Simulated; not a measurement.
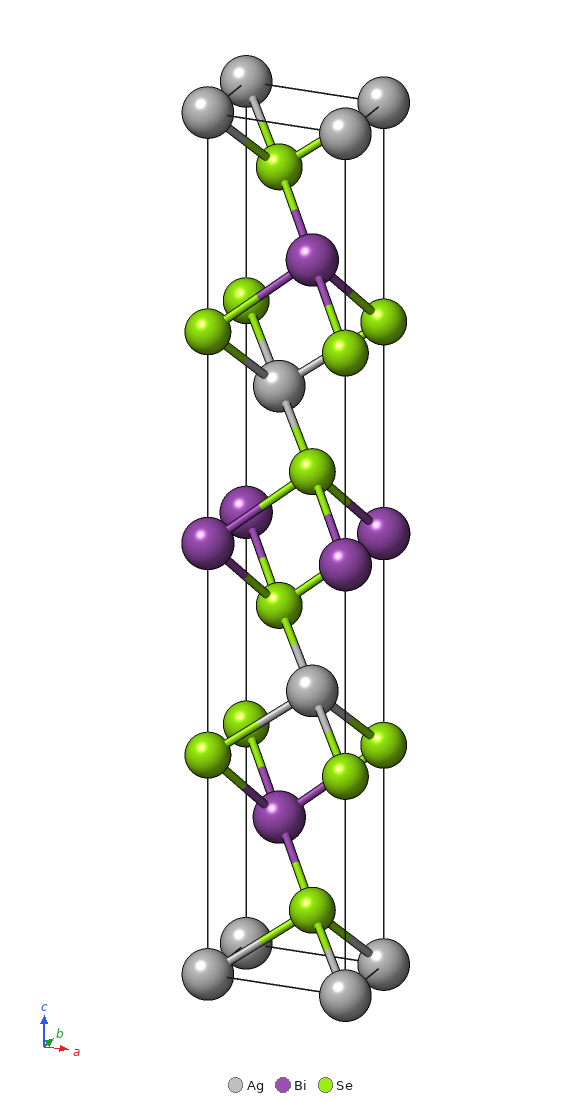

This ball-and-stick model is shown slightly off an axis. The frame is the conventional unit cell; atoms at its boundary are shown with their periodic copies. Cell: a = 4.20 Å, b = 4.20 Å, c = 19.86 Å, α = 90.00°, β = 90.00°, γ = 120.00°.

The cell started as a structure as deposited in the Crystallography Open Database. Earlier steps of the study may have refined or changed the cell and positions. It was run through an electronic-structure code as a DFT input.

### What can be read from this drawing?

The structure is one of AgBiSe2. The atoms follow space group R-3m (No. 166); the Bravais lattice is rhombohedral (trigonal R). The prototype is α-NaFeO₂ type. Cell content 3 Ag, 3 Bi, 6 Se; Z = 3. Ag is surrounded by six Se in an octahedral arrangement at about 2.9 Å. Bi is coordinated by six Se in an octahedral arrangement at about 3.0 Å. Se bonds to three Bi and three Ag in an octahedral arrangement (about 3.0 Å to Bi, 2.9 Å to Ag). The bonds build a three-dimensional framework.

Calculation details: unnamed code, DFT PBE, scalar-relativistic, plane waves, PAW; plane-wave cutoff 420 eV, k-points about 0.15 Å⁻¹ apart, Gaussian smearing of 0.01 eV, no spin polarisation.

### Does it come out as a metal, or with a gap?

A semiconductor at this level, with a gap of 0.18 eV, indirect.

### How charged are the atoms, by the Bader scheme?

Ag +0.34 e; Bi +1.02 e; Se -0.68 e.

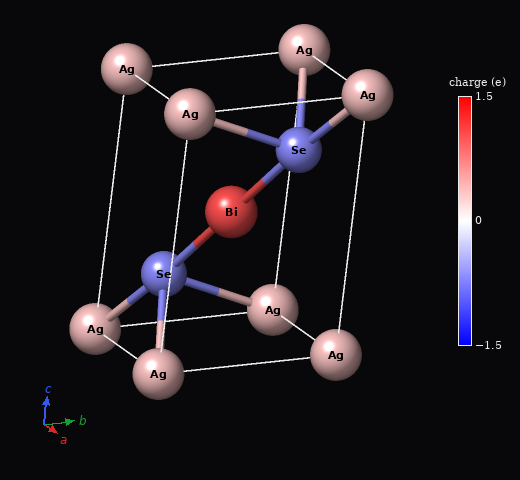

The atoms coloured by those charges. The run's cell of 4 atoms is drawn in a reduced setting, so axes and origin can differ from the first picture.

### Is the structure in equilibrium?

Yes. All forces vanish to within 0.01 eV/Å. The pressure is 0.0 GPa, close to zero.

The PBE single point behind this (4 atoms in its input) needed 2 min of wall time on one thread (processor not recorded). The program was a development build.
